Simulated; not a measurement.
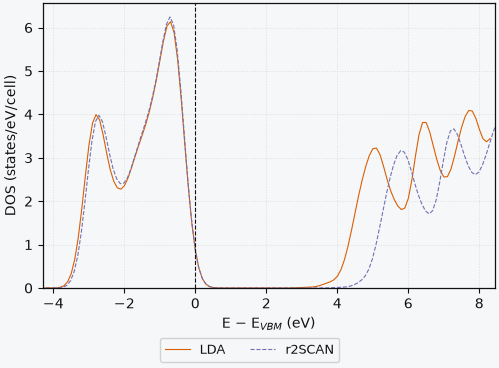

Total densities of states of wurtzite MgS, space group P6_3mc (No. 186), 4 atoms in the cell (a = 4.035 Å, c = 6.432 Å (hexagonal axes)), by two methods on the same cell. The DOS curves are built from the levels of the k mesh with Gaussians 0.55 eV wide, which also blur the band edges; ripples of that width can come from the mesh. Each is counted from its own valence-band top.

> How do the methods compare?

LDA gives a gap of 3.15 eV and r2SCAN gives a gap of 4.12 eV.

Settings. LDA: built-in PAW, no spin polarisation, no spin-orbit coupling, 8×8×4 k mesh, 420 eV cutoff, Fermi-Dirac smearing of 0.05 eV. r2SCAN: built-in PAW, no spin polarisation, no spin-orbit coupling, 8×8×4 k mesh, 500 eV cutoff, Fermi-Dirac smearing of 0.05 eV.

Gaps are the smallest over all k points computed. The PAW data sets were made with another functional. LDA, GGA and most meta-GGA functionals understate gaps. The usual form of MgS is rocksalt.

Wall-clock times with 4 atoms in the input: LDA band structure, 16 s; r2SCAN band structure, 19 s. They ran on one thread of Intel Xeon at 2.3 GHz. This isn't a like-for-like benchmark. The hosts were shared with other jobs. The program was a development build.
